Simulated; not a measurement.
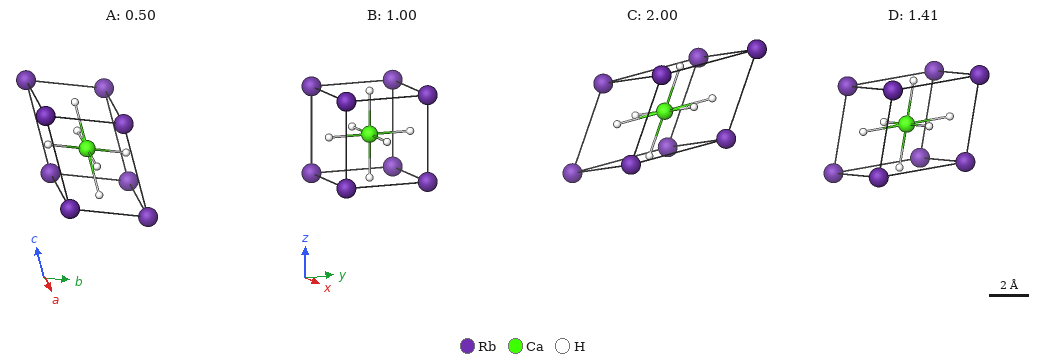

A scan of a crystal of RbCaH₃ (Pm-3m): the ratio of the cell's length along [111] to its lengths across, counted as 1 for the reference, is changed at fixed volume (a trigonal path), with the atoms kept at their fractional coordinates. x, y and z are the Cartesian axes of the input. Style: ball-and-stick. Shown: the cell of the calculation, slightly off an axis.

The calculation used DFT PBE, scalar-relativistic, plane waves, PAW. Settings: plane-wave cutoff 420 eV; k-point mesh 6 × 6 × 6; occupations gaussian; smearing width 0.05 eV; no spin polarisation. Energies (free energies at the smearing named) are counted from the cell as listed in its source, which wasn't relaxed.

Order these geometries by energy, lowest first.

Answer. Lowest first: B (the relative ratio 1.00, 0 meV/atom), D (the relative ratio 1.41, 155 meV/atom), C (the relative ratio 2.00, 657 meV/atom), A (the relative ratio 0.50, 875 meV/atom). Over the whole scan: the lowest computed point lies at the relative ratio 1.00 (0 meV/atom). At the ends of the scan the energy is 875 meV/atom (0.50) and 657 meV/atom (2.00). The distortion takes the space group from Pm-3m to R-3m. At the relative ratio 2.00 the cell of the drawing goes a 4.547 → 5.104 Å, b 4.547 → 5.104 Å, c 4.547 → 5.104 Å, α 90.0° → 60.0°, β 90.0° → 60.0°, γ 90.0° → 60.0°.

Timing: 11 of the runs behind this (PBE single point; inputs of 5 atoms) needed 1.7 to 3.5 s of wall time each (median 2.6 s), on one thread (processor not recorded). The program was a development build.
